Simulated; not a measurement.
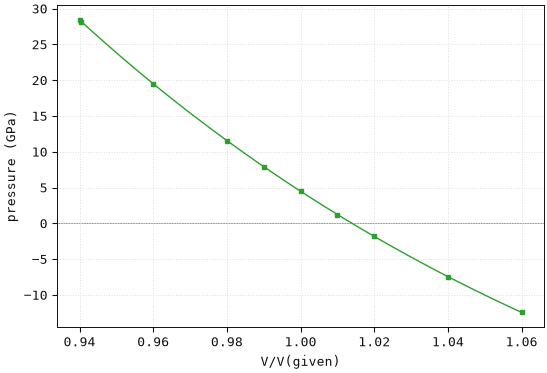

Plotted: pressure against V/V(given).

How it was computed, with an electronic-structure code: periodic Kohn-Sham DFT of a crystal at fixed atoms, scaled to the stated factor times the given cell; pressure positive in compression, energy less spherical unpolarised free atoms. Level: PBE.

Q: For which of these solids was it computed?
A. SnS₂, P-3m1 (No. 164), 20.5 Å³/atom
B. CdS, F-43m (No. 216), 25.5 Å³/atom
C. Ru, P6_3/mmc (No. 194), 13.6 Å³/atom

A: C, Ru: pressure from −12.4 GPa to 28.4 GPa. The others give: CdS, pressure from −0.948 GPa to 5.331 GPa; SnS₂, pressure from 3.2 GPa to 14.4 GPa.

For Ru, limits of the calculation: field gradient without spin-orbit coupling on heavy atoms; no gap: field gradients move with the k mesh; the atomic fractions, and in a volume scan the shape, are frozen while scaling, which makes layered, chain and framework solids too stiff.

For SnS₂, limits of the calculation: field gradient without spin-orbit coupling on heavy atoms; the volumes run don't bracket the minimum of the energy, so any equilibrium value is extrapolated; the atomic fractions, and in a volume scan the shape, are frozen while scaling, which makes layered, chain and framework solids too stiff.

Time and hardware: 18 timed runs behind this (inputs of 2 to 3 atoms) needed 1.8 to 17 s of wall time each (median 8.9 s), on one thread of various Arm Neoverse and Intel Xeon processors. Launch command of the longest: `dft run input.yaml --threads 1 --pin off --max-ram 3072MiB --backend cpu --events-out ev --progress --plain --runs-dir out`. The hosts were shared, and the program was a development build.
